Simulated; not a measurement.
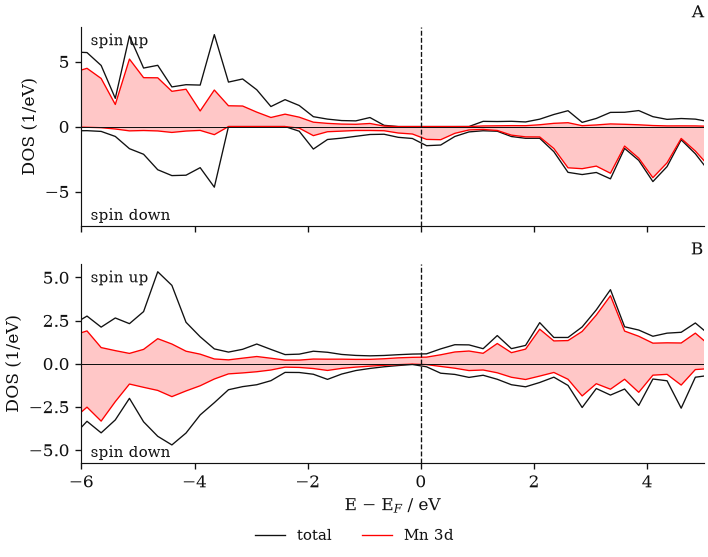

Spin-resolved densities of states of Mn₃PdN, space group Pm-3m, 5 atoms in the cell, in two magnetic states on the same cell (spin down negative; each from its own Fermi level). Computed with an electronic-structure code: DFT with PBE0, PAW plane waves, spin-polarised, 5×5×5 k mesh, Gaussian smearing of 0.044 eV.

Which panel is which state: ferrimagnetic and ferromagnetic?

Answer. A is ferromagnetic (net moment 12.0 μB, local moments 13.0 μB in all, half-metal); B is ferrimagnetic (net moment 3.9 μB, local moments 12.8 μB in all, metal). Unequal spin channels mark a net moment; equal ones mean that moments cancel or are absent.

Which of these states is lowest in energy?

Answer. The ferrimagnetic one; the ferromagnetic state lies 58 meV an atom higher. Other orders weren't compared here.

Cost: of two timed runs behind this (inputs of 5 atoms), the shorter took 4.7 min of wall time and the longer 4.8 min, on 2 threads (processor not recorded). The program was a development build.
